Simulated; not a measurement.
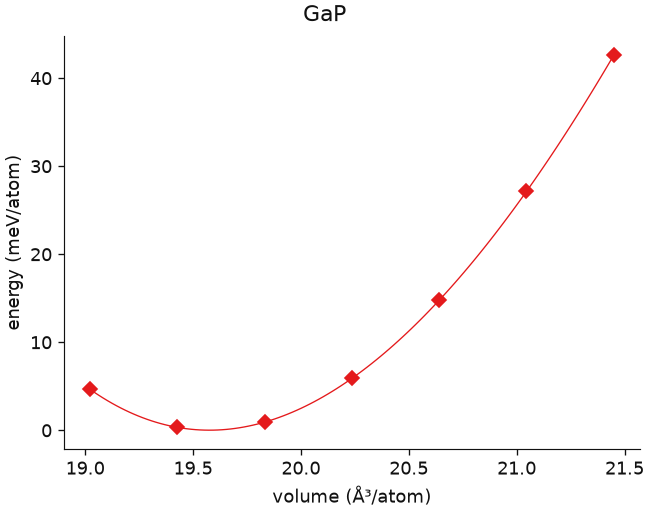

The figure shows the energy against volume for GaP, space group P6_3mc (No. 186).

Structure:
```yaml
crystal:
  lattice:
    - [3.84172, 0.00000, 0.00000]
    - [-1.92086, 3.32703, 0.00000]
    - [0.00000, 0.00000, 6.33293]
  atoms:
    - { symbol: Ga, position: [0.33333, 0.66667, 0.00005] }
    - { symbol: Ga, position: [0.66667, 0.33333, 0.50005] }
    - { symbol: P, position: [0.33333, 0.66667, 0.37395] }
    - { symbol: P, position: [0.66667, 0.33333, 0.87395] }
```

Calculation: plane-wave DFT, no spin polarisation; energies at scaled volumes of the given cell, shape and fractions fixed, counted from the fit's minimum, third-order Birch-Murnaghan fit. Level: LDA.

- k mesh: 8×8×4
- occupations: Fermi–Dirac
- smearing width: 0.05 eV
- potentials: built-in PAW
- wave cutoff: 420 eV
- density cutoff: 1680 eV

From this curve and the settings, what does the calculation give for the pressure at the same points?

The pressure falls from 2.75 GPa at volume 19.02 Å³/atom to −6.69 GPa at 21.45 Å³/atom, and changes sign near 19.58 Å³/atom.

```
volume (Å³/atom)  pressure (GPa)
           19.02            2.75
           19.43            0.70
           19.83           -1.13
           20.24           -2.77
           20.64           -4.23
           21.05           -5.53
           21.45           -6.69
```

Caveats: shape and atomic fractions are frozen while scaling, which makes layered, chain and framework solids too stiff.

Time and hardware: the LDA equation of state behind this (4 atoms in its input) took 22 s of wall time on 2 threads of Arm Neoverse V1. The host was shared with other jobs. The program was a development build.
